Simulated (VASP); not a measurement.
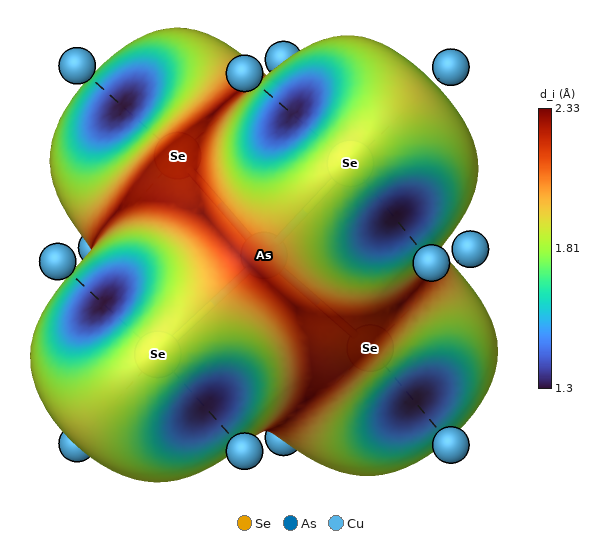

Hirshfeld surface computed for one AsSe$_{4}$ unit (covalently bonded non-metal atoms) in Cu3AsSe4 (I-42m), coloured by d_i. Dashed lines lead to the closest neighbours outside.

The surface is where the fragment's share of the procrystal density (the sum of the densities of spherically averaged neutral Hartree-Fock atoms) equals one half. d_i and d_e are the distances from the surface to the nearest nucleus inside and outside.

Origin of the cell: a cell listed in the Materials Project, as set up for an electronic-structure calculation.

```yaml
crystal:
  lattice:
    - [5.55948, 0.00000, 0.00000]
    - [0.00000, 5.55948, 0.00000]
    - [0.00000, 0.00000, 11.05017]
  atoms:
    - { symbol: Se, position: [0.24624, 0.24624, 0.37115] }
    - { symbol: Se, position: [0.74624, 0.25376, 0.12885] }
    - { symbol: Se, position: [0.75376, 0.75376, 0.37115] }
    - { symbol: Se, position: [0.25376, 0.74624, 0.12885] }
    - { symbol: As, position: [0.00000, 0.00000, 0.00000] }
    - { symbol: Cu, position: [0.50000, 0.50000, 0.00000] }
    - { symbol: Cu, position: [0.00000, 0.50000, 0.25000] }
    - { symbol: Cu, position: [0.50000, 0.00000, 0.25000] }
    - { symbol: Se, position: [0.74624, 0.74624, 0.87115] }
    - { symbol: Se, position: [0.24624, 0.75376, 0.62885] }
    - { symbol: Se, position: [0.25376, 0.25376, 0.87115] }
    - { symbol: Se, position: [0.75376, 0.24624, 0.62885] }
    - { symbol: As, position: [0.50000, 0.50000, 0.50000] }
    - { symbol: Cu, position: [0.00000, 0.00000, 0.50000] }
    - { symbol: Cu, position: [0.50000, 0.00000, 0.75000] }
    - { symbol: Cu, position: [0.00000, 0.50000, 0.75000] }
```

What is the shortest distance from the fragment to an atom outside it?

Answer. Se–Cu, 2.38 Å.

How is the surface shared among contacts (nearest atom inside ··· nearest atom outside)?

Answer. Se···Cu 90 %, Se···Se 5.5 %, As···Cu 4.5 %. The surface faces 12 neighbours with more than 2 % of its area each: 12 Cu.

Give the size and shape of the surface.

Answer. It encloses about 112 Å³, has an area of about 137 Å² and a globularity of 0.82 (1 for a sphere).

The PBE single point behind this (8 atoms in its input) needed 6.8 min on one MPI rank of Intel Xeon Platinum 8488C (Sapphire Rapids). The command was `mpirun -np 1 vasp_std > vasp.out`. The host was shared with other jobs.
